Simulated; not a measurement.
Take the following structure.

```
Ir O
1.0
     4.54030    0.00000    0.00000
     0.00000    4.54030    0.00000
     0.00000    0.00000    3.18214
Ir O
2 4
Direct
  0.00000 0.00000 0.00000
  0.50000 0.50000 0.50000
  0.30813 0.30813 0.00000
  0.19187 0.80813 0.50000
  0.69187 0.69187 0.00000
  0.80813 0.19187 0.50000
```

Interpret the file: composition, symmetry and coordination.

Answer. It has the composition IrO₂. It belongs to space group P4_2/mnm (No. 136) and has a primitive tetragonal lattice. Its structure type: rutile. Content of the cell: 2 Ir, 4 O (Z = 2). The polyhedra are IrO6 octahedra; they share corners and edges. Each Ir atom is coordinated by six O in a distorted octahedral arrangement at 1.98 to 2.01 Å. Each O has three Ir at 1.98 to 2.01 Å. The bonds build a three-dimensional framework.

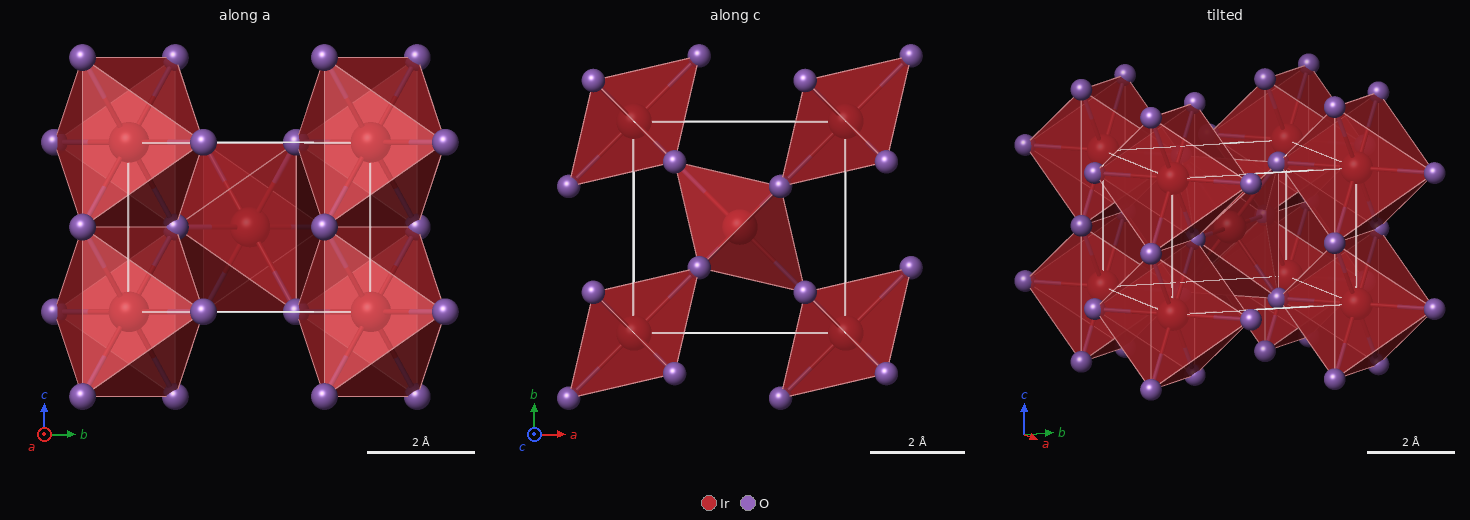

Shown here is a polyhedral view of the crystal, taken along the a axis, along the c axis and slightly off an axis. Lines trace the edges of the conventional unit cell. A few atoms beyond the faces are included.

The structure comes from a structure as deposited in the Crystallography Open Database. Earlier steps of the study, as a rule a relaxation of our own, may have changed the cell and positions, so they can lie some per cent off the listed ones. It was run through an electronic-structure code as a DFT input.

The run behind this (6 atoms in its input, 2 SCF iterations) took 1.7 min of wall time on 4 threads of Arm Neoverse V2, with a peak memory of 1.3 GiB. The command was `dft run input.yaml --threads 4 --pin off --max-ram 7168MiB --backend cpu --events-out ev --progress --plain --runs-dir out`. The host was shared with other jobs. The program was a development build.
